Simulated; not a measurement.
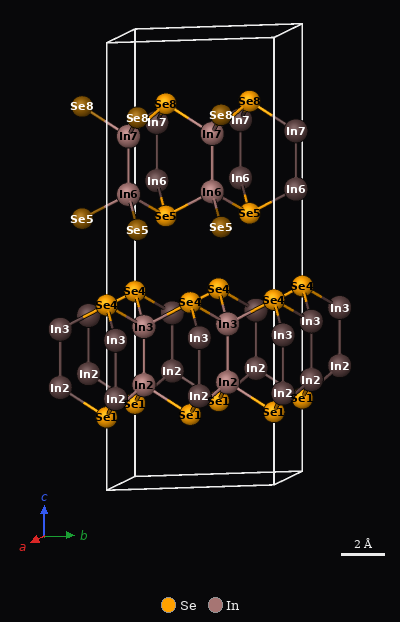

**Figure 1.** The structure as given in the input (ball-and-stick view of the 1 × 2 repeat of the cell, with the vacuum cut short, seen slightly off an axis; neighbours outside the cell are drawn fainter; atoms are numbered from 1 in the order of the input).

## Run report: InSe, single-point calculation

- system: InSe (slab, 8 atoms in the cell)
- method: DFT PBE+D3(BJ), scalar-relativistic, plane waves, PAW, PAW set soft_1, no spin polarisation

The structure derives from an entry of the Crystallography Open Database. Figures and captions count atoms from 1; the log counts them from 0 in places.

Input file
```yaml
crystal:
  lattice:
    - [4.0266103962, 0.0, 0.0]
    - [-2.0133051981, 3.4871468942, 0.0]
    - [0.0, 0.0, 28.270710502]
  atoms:
    - { symbol: Se, position: [0.0, 0.0, 0.1591753415] }
    - { symbol: In, position: [0.6666666667, 0.3333333333, 0.204997989] }
    - { symbol: In, position: [0.6666666667, 0.3333333333, 0.3038451602] }
    - { symbol: Se, position: [0.0, 0.0, 0.349667733] }
    - { symbol: Se, position: [0.2222222222, 0.4444444444, 0.480898959] }
    - { symbol: In, position: [-0.4444444444, 0.1111111111, 0.5267216065] }
    - { symbol: In, position: [-0.4444444444, 0.1111111111, 0.6255687776] }
    - { symbol: Se, position: [0.2222222222, 0.4444444444, 0.6713913504] }
basis:
  ecutwfc: 420
kpoints:
  mp_grid: { grid: [9, 9, 1] }
hamiltonian:
  xc: pbe
  pseudopotentials: { kind: paw, paw: { folder: soft_1 } }
  dispersion: d3bj
scf:
  occupations: { method: gaussian, width: 0.05 }
output:
  forces: true
  eigenvalues: true
  write_density: true
  write_potential: true
  elf: true
  volumetric_format: npy
efield:
  axis: 3
  dipole_correction: true
  ramp_width: 0.04
```

Run on 1 thread of AMD EPYC (Zen 5), 32 GiB of memory available, shared host.

Launch command:
```bash
dft run input.yaml --threads 1 --pin off --max-ram 3072MiB --backend cpu --events-out ev --progress --plain --runs-dir out
```

The program's output
```
Engine: dft, x86_64-unknown-linux-gnu
Pseudopotentials: kind: paw
Pseudopotential: Se, paw, valence charge 16, recommended cutoff 420 eV (normal), [file]
Pseudopotential: In, paw, valence charge 13, recommended cutoff 420 eV (normal), [file]
Functional definition: PBE
  parameter kappa = 0.804
  parameter beta = 0.06672455060314922
  exchange = pbe_x(kappa = kappa, mu = beta*pi^2/3)
  correlation = pbe_c(beta = beta)
Crystal: 8 atoms, lattice volume = 396.960 Å³
Basis set: ecut = 420 eV, 7811 PW (Γ), exchange–correlation on 54×54×384 points (8 copies of the dense FFT grid, shifted against one another)
Bands: 70, of which v1, the nominal top of the filled ones, is band 58 counted from 1 (57 counted from 0)
Symmetry: 2 space group operations
k-points: 25 of 81 (time reversal used)
Non-local potential: Se, projectors of the file, l = 0: 2, l = 1: 2, l = 2: 3, l = 3: 1
Non-local potential: In, projectors of the file, l = 0: 2, l = 1: 2, l = 2: 2, l = 3: 1
PAW form: soft (Blöchl's): semilocal exchange-correlation on the pseudo side does not see the compensation charge
PAW one-centre angular grid: Se, 590 points (default); XC on 64 Gauss nodes
PAW one-centre angular grid: In, 590 points (default); XC on 64 Gauss nodes
Initial density: superposition of atomic densities (neutral atoms: chi_scale 0, normalization atom)
Initial wavefunctions: pseudopotential atomic-orbital guess
Functional: x = pbe(κ = 0.804, μ = 0.2195149727645171), c = pbe(β = 0.06672455060314922)
SCF iter   1: F=—  HF=-44275.055162 eV  |F-HF|=—  |Δ(HF+E_count)|=         —  Δρ=2.26e-2  dr2=3.97e0  ethr=3.10e-3  p=-0.000 e·Å  D=-2.03e-6 V/Å  ΔV_dip=0.00 eV  dr2_dipole=2.08e-8  V_vac-E_F(+/−)=5.69/5.69 eV  ⟨swp⟩=7.1  Hψ=7351  notcnv=0  defer=9
efield: sawtooth ramp at fractional position 0.8953 (placed from the atoms, in the widest stretch of the axis that holds none; the zero of the levels goes with the place), width 0.0400; the density the first Hamiltonian is built on has a dipole p = -0.000 e·Å; the dipole correction subtracts the counter field D = -2.03e-6 V/Å, which shifts the + side's vacuum level by +0.00 eV against the − side's; the planar-averaged density in the ramp window peaks in size at 4.6e-6 e/Å³
preconditioner: auto → Resta (q_TF=auto, 2.223 Å⁻¹)  ε∞=2.4  [insulator: Δε(μ)=1.400 eV  Ē_g=13.571 eV  σ=0.050 eV  W_gap=1.00  n_scr=86 (ndim 8)  ℏωp=16.2 eV  f_vac=0.399  D(μ)=0.00/eV (n_scr^D=0)  ε∞_Penn≈2.4  vacuum switching on, ρ_ref=1.3e-2 e/Å³]
SCF iter   2: F=—  HF=-44274.195709 eV  |F-HF|=—  |Δ(HF+E_count)|=   8.59e-1  Δρ=1.11e-2  dr2=6.37e-1  ethr=3.10e-3  p=-0.000 e·Å  D=-3.93e-5 V/Å  ΔV_dip=0.00 eV  dr2_dipole=1.30e-7  V_vac-E_F(+/−)=5.69/5.69 eV  ⟨swp⟩=3.2  Hψ=2588  notcnv=0  defer=182
SCF iter   3: F=—  HF=-44274.134719 eV  |F-HF|=—  |Δ(HF+E_count)|=   6.10e-2  Δρ=5.92e-3  dr2=1.39e-1  ethr=5.49e-4  p=0.000 e·Å  D=5.12e-5 V/Å  ΔV_dip=-0.00 eV  dr2_dipole=3.35e-7  V_vac-E_F(+/−)=5.30/5.30 eV  ⟨swp⟩=3.2  Hψ=2488  notcnv=0  defer=182
SCF iter   4: F=—  HF=-44274.133537 eV  |F-HF|=—  |Δ(HF+E_count)|=   1.18e-3  Δρ=1.19e-3  dr2=6.27e-3  ethr=1.20e-4  p=-0.000 e·Å  D=-1.53e-4 V/Å  ΔV_dip=0.00 eV  dr2_dipole=2.97e-6  V_vac-E_F(+/−)=5.20/5.20 eV  ⟨swp⟩=2.0  Hψ=2075  notcnv=0  defer=182
SCF iter   5: F=—  HF=-44274.135947 eV  |F-HF|=—  |Δ(HF+E_count)|=   2.41e-3  Δρ=3.81e-4  dr2=4.56e-3  ethr=5.40e-6  p=0.001 e·Å  D=4.44e-4 V/Å  ΔV_dip=-0.01 eV  dr2_dipole=2.49e-5  V_vac-E_F(+/−)=5.12/5.13 eV  ⟨swp⟩=2.2  Hψ=2529  notcnv=0  defer=182
SCF iter   6: F=—  HF=-44274.135868 eV  |F-HF|=—  |Δ(HF+E_count)|=   7.92e-5  Δρ=2.62e-4  dr2=2.05e-3  ethr=3.93e-6  p=-0.001 e·Å  D=-3.30e-4 V/Å  ΔV_dip=0.01 eV  dr2_dipole=1.34e-5  V_vac-E_F(+/−)=5.18/5.17 eV  ⟨swp⟩=2.0  Hψ=1808  notcnv=0  defer=182
SCF iter   7: F=—  HF=-44274.135838 eV  |F-HF|=—  |Δ(HF+E_count)|=   3.00e-5  Δρ=1.18e-4  dr2=2.33e-4  ethr=1.77e-6  p=-0.000 e·Å  D=-6.20e-5 V/Å  ΔV_dip=0.00 eV  dr2_dipole=4.58e-7  V_vac-E_F(+/−)=5.16/5.16 eV  ⟨swp⟩=1.6  Hψ=1658  notcnv=0  defer=182
SCF iter   8: F=—  HF=-44274.135881 eV  |F-HF|=—  |Δ(HF+E_count)|=   4.30e-5  Δρ=3.60e-5  dr2=1.72e-5  ethr=2.01e-7  p=-0.000 e·Å  D=-1.90e-4 V/Å  ΔV_dip=0.01 eV  dr2_dipole=4.57e-6  V_vac-E_F(+/−)=5.16/5.15 eV  ⟨swp⟩=2.0  Hψ=1908  notcnv=0  defer=182
SCF iter   9: F=—  HF=-44274.135954 eV  |F-HF|=—  |Δ(HF+E_count)|=   7.38e-5  Δρ=1.59e-5  dr2=6.08e-6  ethr=1.48e-8  p=0.000 e·Å  D=1.97e-4 V/Å  ΔV_dip=-0.01 eV  dr2_dipole=4.86e-6  V_vac-E_F(+/−)=5.15/5.16 eV  ⟨swp⟩=2.0  Hψ=2545  notcnv=0  defer=182
SCF iter  10: F=—  HF=-44274.135954 eV  |F-HF|=—  |Δ(HF+E_count)|=   6.45e-7  Δρ=6.80e-6  dr2=1.47e-7  ethr=5.24e-9  p=0.000 e·Å  D=3.68e-7 V/Å  ΔV_dip=-0.00 eV  dr2_dipole=6.17e-10  V_vac-E_F(+/−)=5.15/5.15 eV  ⟨swp⟩=2.0  Hψ=1766  notcnv=0  defer=182
SCF iter  11: F=-44274.135954 eV  HF=-44274.135954 eV  |F-HF|=3.07e-8  |Δ(HF+E_count)|=   1.81e-7  Δρ=3.07e-6  dr2=3.16e-8  ethr=8.62e-11  p=0.000 e·Å  D=1.97e-6 V/Å  ΔV_dip=-0.00 eV  dr2_dipole=6.80e-10  V_vac-E_F(+/−)=5.15/5.15 eV  ⟨swp⟩=18.4  Hψ=13685  notcnv=0
SCF 1 converged in 11 iterations: F = -44274.135954 eV  dr2 = 3.16e-8
  greatest PAW one-centre occupation: 1.000 electrons in one spin orbital (limit 2), on the Se atom at site 3 (counted from 0), in its partial waves of l = 2
```

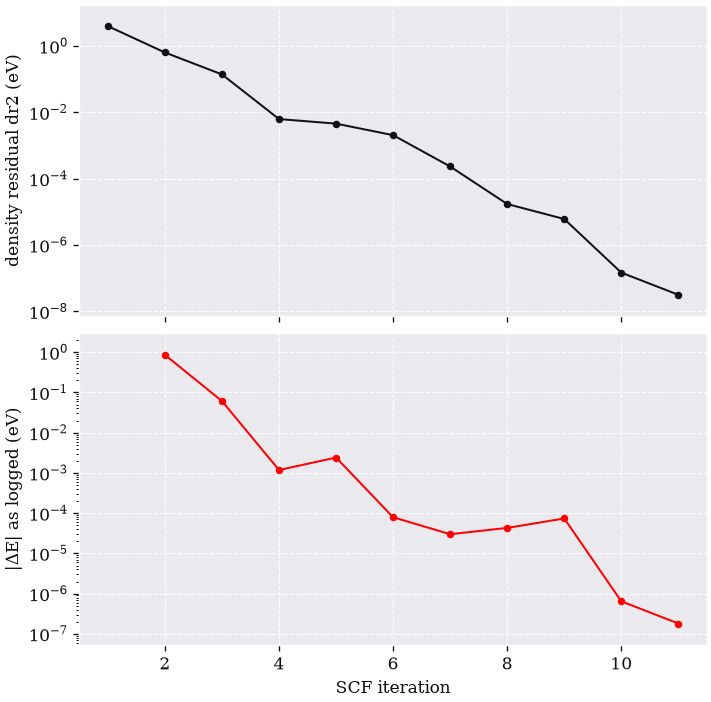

**Figure 2.** Convergence of the self-consistent field: density residual dr2 and size of the energy change against the SCF iteration. The residual falls at every step.

```
WARN: The output density's exchange-correlation potential varies sharply where the density is thin. Do not read a vacuum level from v_tot or v_xc, or from such a field of the output density. On a cell that repeats whose density bears no net charge and no dipole along the vacuum's axis use v_es (v_loc + v_h of the components); under efield.dipole_correction with no amplitude use v_es + v_field, which holds any external_charges[].barrier, or the levels of the report's work_function block, which leave it out; under a non-zero efield.amplitude the vacuum is tilted and has no level; on a cell that repeats and bears such a dipole with no correction it is tilted too, and efield.dipole_correction with no amplitude gives each side of its ramp a level where efield: is served; in a cell that repeats whose density bears a net charge (total_charge, or a fill off its count) it is curved and has none; of a slab under crystal.periodic whose density bears no net charge use v_es, which has a level on each side, short of where the two are joined; of another it falls or rises all the way out and has none; of a slab beside external_charges read slab_vacuum_level instead, which it has where they leave it neutral. The grid or the basis barely resolves most such structure, and the values can differ between equally converged runs; as a rule a tighter scf.convergence.dr2_threshold does not remove it. Where the density itself ripples (under the LDA too) a higher basis.ecutwfc lessens it. The files hold the spikes' plane waves up to the density's cutoff. Files: v_tot_of_output_density and the like, and their columns of v_z.tsv (output.write_potential); v_xc_of_output_density and the like, and their columns of v_comp_z.tsv (output.write_potential_components). Measured: with its Gaussian average of σ = 0.25 Å subtracted twice, the exchange-correlation potential is over 0.1 eV at 2 of the grid points where the equally averaged density (valence and model cores) is under 1e-3 e/Å³, and 0.106 eV at the most among them, at an averaged density of 1.4e-8 e/Å³. See output.write_potential in the manual, Limitations
SCF converged after 11 iterations
Free energy (F): -44274.135954 eV
Harris-Foulkes:  -44274.135954 eV  (|F-HF|=3.07e-8)
Internal energy: -44274.135954 eV  (E = F + TS)
E sigma→0 (E₀):  -44274.135954 eV
Fermi energy:    2.127694 eV
Dipole field:    D = -0.000023 V/Å  (p = -0.000050 e·Å, saw-weighted, corrected)
Work function:   Φ+ = 5.1541 eV   Φ− = 5.1534 eV
Levels:          The Fermi level and band energies are counted from a zero that moves with the ramp; work functions are not
--- Per-component energies (eV) ---
  E_band       = -2425.512476
  E_kinetic    = 1314.397907
  E_local      = -75907.569570  (includes V_loc(G=0)·N_el)
  E_nonlocal   = -108.721185
  E_hartree    = 37428.040433
  E_xc         = -910.375459
  E_vxc        = -716.480688  (∫ρ·V_xc dr)
  E_paw        = -25358.704875  (= ΣΔE_a)
  E_vpaw       = -1863.221874  (= ΣTr[D̂ρ^β])
  E_aug_tail   = -0.000894  (compensation charges beyond the density's cutoff)
  E_efield     = 0.000000  (sawtooth field / dipole correction)
  E_vefield    = 0.000000  (∫n·V_field dr)
  E_ewald      = 19270.766597
  E_disp       = -1.968908  (pairwise vdW)
  E_smearing   = -0.000000  (= −TS)
  E_closure    = 0.000000  (closes the sum)
  Σ components = -44274.135954   (vs F -44274.135954, Δ=0.00e0)
--- Forces (eV/Å), atoms counted from 1 ---
  atom   1  Se     0.00000000    -0.00068399     0.00287102
  atom   2  In    -0.00000000    -0.00179522     0.00035032
  atom   3  In    -0.00000000     0.00444536     0.03242325
  atom   4  Se     0.00000000    -0.01842113     0.05818444
  atom   5  Se    -0.00000000     0.01842119    -0.05815202
  atom   6  In     0.00000000    -0.00444548    -0.03245592
  atom   7  In     0.00000000     0.00179523    -0.00038230
  atom   8  Se    -0.00000000     0.00068401    -0.00283866
  max |Σ_I F_I| component: 1.29e-7 eV/Å
--- Band table (eV; the first three rows and the last of 25) ---
  k-point 0: bands = ["-45.3623", "-45.3623", "-45.3622", "-45.3622", "-45.3505", "-45.3505", "-45.3504", "-45.3504", "-45.3354", "-45.3354", "-45.3353", "-45.3353", "-45.3253", "-45.3252", "-45.3218", "-45.3218", "-45.3218", "-45.3217", "-45.3111", "-45.3110", "-12.7225", "-12.7224", "-12.5376", "-12.5376", "-12.5372", "-12.5372", "-12.4545", "-12.4545", "-12.4544", "-12.4544", "-12.4470", "-12.4470", "-12.4469", "-12.4469", "-12.2711", "-12.2710", "-12.2709", "-12.2709", "-12.2401", "-12.2391", "-11.2489", "-11.2036", "-11.1073", "-11.0695", "-4.1006", "-4.0211", "-1.8850", "-1.6376", "0.8122", "0.8255", "0.8405", "0.8472", "0.8970", "0.9038", "0.9138", "0.9221", "0.9761", "1.4524", "2.7613", "3.1737", "4.1105", "4.1758", "6.3502", "6.3605", "6.3665", "6.3780", "6.8183", "7.0044", "7.5321", "7.6030"]
  k-point 1: bands = ["-45.3623", "-45.3623", "-45.3622", "-45.3622", "-45.3505", "-45.3504", "-45.3504", "-45.3504", "-45.3354", "-45.3354", "-45.3353", "-45.3353", "-45.3252", "-45.3252", "-45.3218", "-45.3218", "-45.3218", "-45.3217", "-45.3111", "-45.3110", "-12.7218", "-12.7217", "-12.5774", "-12.5766", "-12.5360", "-12.5359", "-12.4990", "-12.4982", "-12.4506", "-12.4506", "-12.4463", "-12.4463", "-12.4405", "-12.4405", "-12.2988", "-12.2983", "-12.2721", "-12.2721", "-12.2011", "-12.2009", "-11.1257", "-11.0822", "-10.9907", "-10.9545", "-4.0327", "-3.9631", "-1.8965", "-1.7126", "0.1082", "0.1965", "0.2510", "0.3495", "0.6706", "0.6975", "0.7685", "0.7887", "1.1209", "1.4839", "3.3767", "3.6409", "4.6922", "4.7643", "5.7394", "5.7926", "6.4647", "6.4876", "6.8841", "6.9926", "7.1745", "7.2970"]
  k-point 2: bands = ["-45.3623", "-45.3623", "-45.3621", "-45.3621", "-45.3505", "-45.3504", "-45.3504", "-45.3503", "-45.3354", "-45.3354", "-45.3354", "-45.3353", "-45.3252", "-45.3252", "-45.3219", "-45.3218", "-45.3218", "-45.3217", "-45.3110", "-45.3110", "-12.7339", "-12.7332", "-12.6465", "-12.6453", "-12.5921", "-12.5904", "-12.5340", "-12.5340", "-12.4587", "-12.4586", "-12.4259", "-12.4259", "-12.4217", "-12.4217", "-12.3183", "-12.3180", "-12.2746", "-12.2746", "-12.1589", "-12.1589", "-10.8143", "-10.7747", "-10.6942", "-10.6621", "-3.9025", "-3.8678", "-2.1535", "-2.1266", "-0.9058", "-0.7759", "-0.4991", "-0.2055", "0.3287", "0.3662", "0.4627", "0.4947", "1.1564", "1.3625", "3.9883", "4.0357", "4.3805", "4.4979", "6.0214", "6.0546", "6.2763", "6.3782", "6.6133", "6.6333", "7.3567", "7.4975"]
  k-point 24: bands = ["-45.3622", "-45.3622", "-45.3621", "-45.3621", "-45.3504", "-45.3504", "-45.3503", "-45.3502", "-45.3354", "-45.3354", "-45.3354", "-45.3354", "-45.3251", "-45.3251", "-45.3218", "-45.3218", "-45.3218", "-45.3218", "-45.3110", "-45.3109", "-12.8020", "-12.7997", "-12.6991", "-12.6968", "-12.6678", "-12.6676", "-12.5455", "-12.5455", "-12.4581", "-12.4581", "-12.4058", "-12.4058", "-12.4005", "-12.4005", "-12.3226", "-12.3223", "-12.2851", "-12.2850", "-12.1176", "-12.1175", "-10.2660", "-10.2291", "-10.1729", "-10.1459", "-3.9762", "-3.9584", "-3.0073", "-2.9770", "-1.1483", "-1.0196", "-0.9499", "-0.9332", "-0.6949", "-0.6626", "-0.3536", "-0.0552", "0.7699", "0.9397", "4.2922", "4.3138", "4.3686", "4.4271", "5.2598", "5.5630", "6.6425", "6.6899", "6.9023", "6.9505", "7.1969", "7.6651"]
```

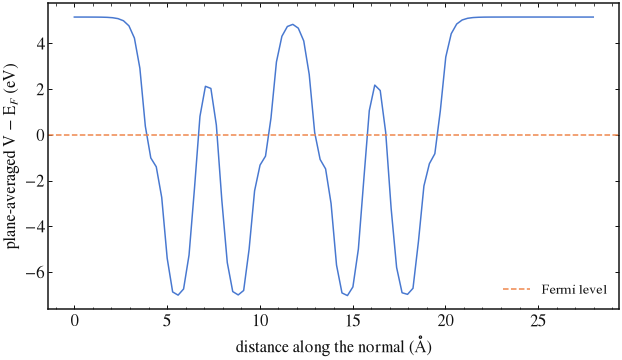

**Figure 3.** Plane average of the electrostatic potential energy of an electron across the cell, from the Fermi level. The vacuum level lies 5.15 eV above the Fermi level.

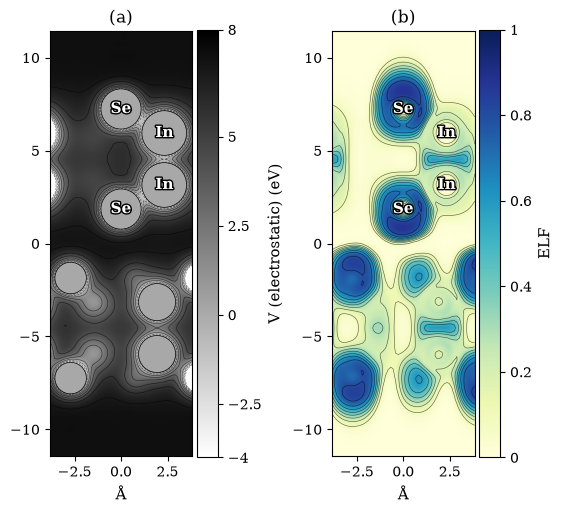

**Figure 4.** (a) electrostatic potential (local pseudopotential plus Hartree) felt by an electron; (b) ELF on the (110) plane of the calculation cell, a cut from vacuum to vacuum. Grey discs, where drawn, cover atomic cores. Atoms in the plane: Se and In. In–Se (2.66 Å): the ELF is about 0.50 at the midpoint. In–In (2.79 Å): the ELF is about 0.55 at the midpoint. In a PAW calculation such maps are meaningful between the atoms, not at the nuclei.

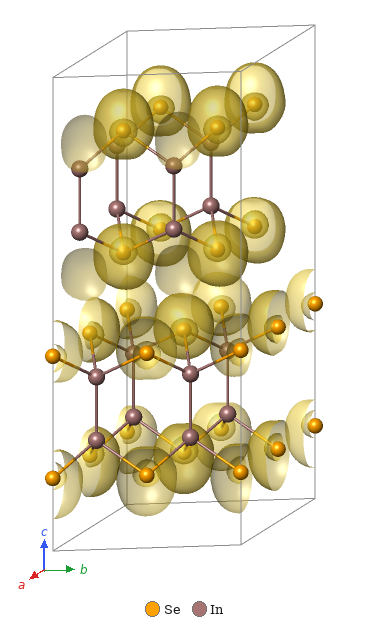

**Figure 5.** Isosurface of the electron localisation function at 0.65 (yellow), seen slightly off an axis. Only the valence region is drawn (cores and ρ < 0.01 e/Å³ removed). Sticks mark near contacts. Counts are for one cell; the picture repeats the cell along the surface.  Values along some short contacts: In–Se (2.66 Å): the ELF is about 0.50 at the midpoint. In–In (2.79 Å): the ELF is about 0.55 at the midpoint.

Results in brief

```json
{"quantity": "outcome", "value": "converged"}
{"quantity": "electrons treated", "value": "116"}
{"quantity": "free energy", "value": "−44274.1360 eV"}
{"quantity": "vacuum level above the Fermi level, top face", "value": "5.15 eV"}
{"quantity": "vacuum level above the Fermi level, bottom face", "value": "5.15 eV"}
{"quantity": "Fermi energy", "value": "2.128 eV"}
{"quantity": "gap on the k-point mesh", "value": "1.27 eV"}
{"quantity": "vacuum level above the Fermi level (upper face)", "value": "5.15 eV"}
{"quantity": "largest force (length of the vector)", "value": "0.061 eV/Å"}
{"quantity": "wall time", "value": "28 s"}
{"quantity": "peak memory", "value": "0.84 GiB"}
```

Notes

The program warns: the exchange-correlation potential is rough where the density is thin.
